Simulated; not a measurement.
Cell and atoms:

```xyz
2
Lattice="4.3025 0.0000 0.0000 0.0000 4.3025 0.0000 0.0000 0.0000 5.7805" Properties=species:S:1:pos:R:3 pbc="T T T"
Sr    0.0000    0.0000    0.0000
Sr    2.1513    2.1513    2.8902
```

Interpret the file: composition, symmetry and coordination.

Answer. The element is strontium. Space group I4/mmm (No. 139), lattice body-centred tetragonal. The cell holds two atoms. The neighbours of Sr are twelve Sr in a cuboctahedral arrangement at 4.20 to 4.30 Å. The bonds build a three-dimensional framework.

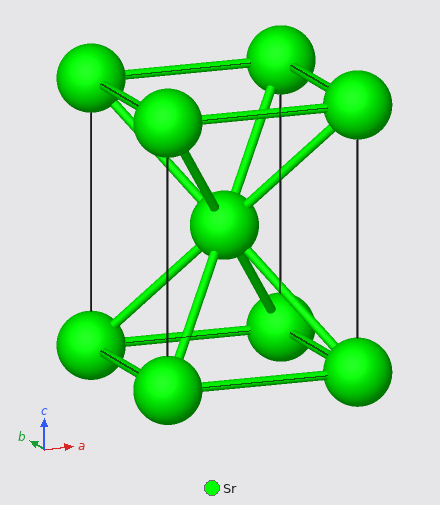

Ball-and-stick representation of a periodic structure, projected slightly off an axis. The edges of the conventional unit cell are marked. Colours: strontium green.

The starting point was a structure as deposited in the Crystallography Open Database. The cell was then strained or its atoms displaced on purpose. It was the input of a calculation with the program.

Cost: the PBEsol single point behind this needed 1.2 s of wall time on one thread of AMD EPYC 9R45 (Zen 5), with a peak memory of 0.39 GiB. The host was shared, and the program was a development build.
